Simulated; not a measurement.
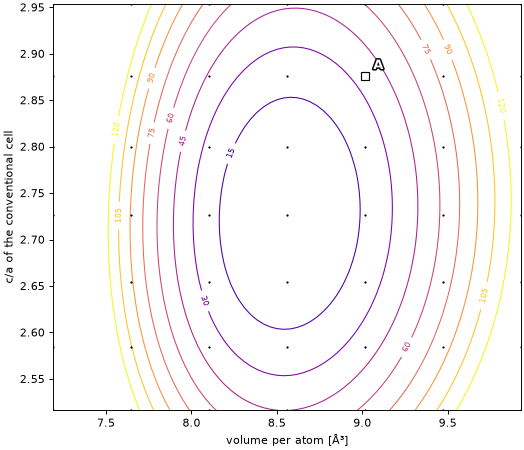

Al2O3 (R-3c, No. 167; 10 atoms in the cell). The energy is mapped over volume and the cell's shape. Coordinates scanned: (1) volume per atom; (2) c/a of the conventional cell. Nothing is relaxed (fractional coordinates fixed). The scan uses a 7 × 7 grid. Points are written as (first, second). Energies: meV/atom, counted from the lowest grid point. Theory: DFT PBEsol, scalar-relativistic, plane waves, PAW. Settings: cutoff 520 eV, k-mesh 6×6×6, gaussian smearing 0.05 eV, no spin polarisation.

Drawn: contour lines labelled in meV/atom (none above 120), dots at the grid points, the point A. Between grid points the surface is interpolated.

Question: Which way does the force act at A, and how strong is it?

Answer: A, at (9.02 Å³, 2.876), is not a stationary point. The computed force is 67 meV/atom for each Å³ towards smaller values of volume per atom and 250 meV/atom for each unit towards smaller values of c/a of the conventional cell.

PAW datasets: the set soft_1.

The run behind this (10 atoms in its input) needed 6.6 min (wall time) on 2 threads of Arm Neoverse N1. Command: `dft run input.yaml --threads 2 --pin off --max-ram 4096MiB --backend cpu --events-out ev --progress --plain --runs-dir out`. The host was shared, and the program was a development build.
